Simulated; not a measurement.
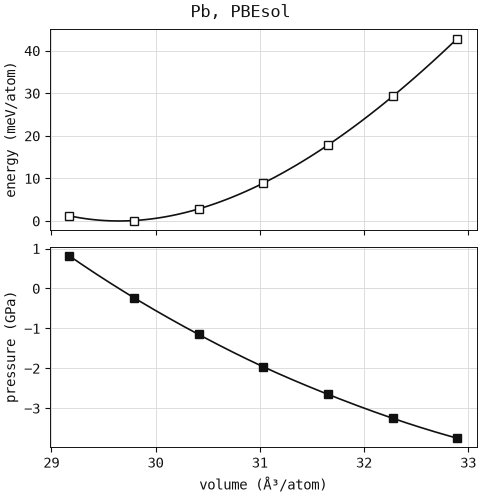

The picture above shows the energy and pressure against volume for Pb, space group Im-3m (No. 229).

Cell as given: a = 3.429 Å, b = 3.429 Å, c = 3.429 Å, α = 109.47°, β = 109.47°, γ = 109.47°; 1 atom.

Method: plane-wave DFT, no spin polarisation; energies at scaled volumes of the given cell, shape and fractions fixed, counted from the fit's minimum, third-order Birch-Murnaghan fit. Level: PBEsol.

- k mesh: 9×9×9
- occupations: Fermi–Dirac
- smearing width: 0.05 eV
- potentials: built-in PAW
- wave cutoff: 420 eV
- density cutoff: 1680 eV

How stiff is the solid, and where is its volume at rest?

A third-order Birch–Murnaghan fit gives V0 = 29.65 Å³/atom, B0 = 48.9 GPa and B′ = 5.8.

What does the pressure do across the range?

It falls from 0.82 GPa at volume 29.17 Å³/atom to −3.75 GPa at 32.90 Å³/atom, and changes sign near 29.66 Å³/atom.

Note: spin-orbit coupling left out, heavy elements.

Run time: the PBEsol equation of state behind this took 3 s of wall time on 2 threads of Intel Xeon 6975P-C (Granite Rapids). The host was shared with other jobs. The program was a development build.
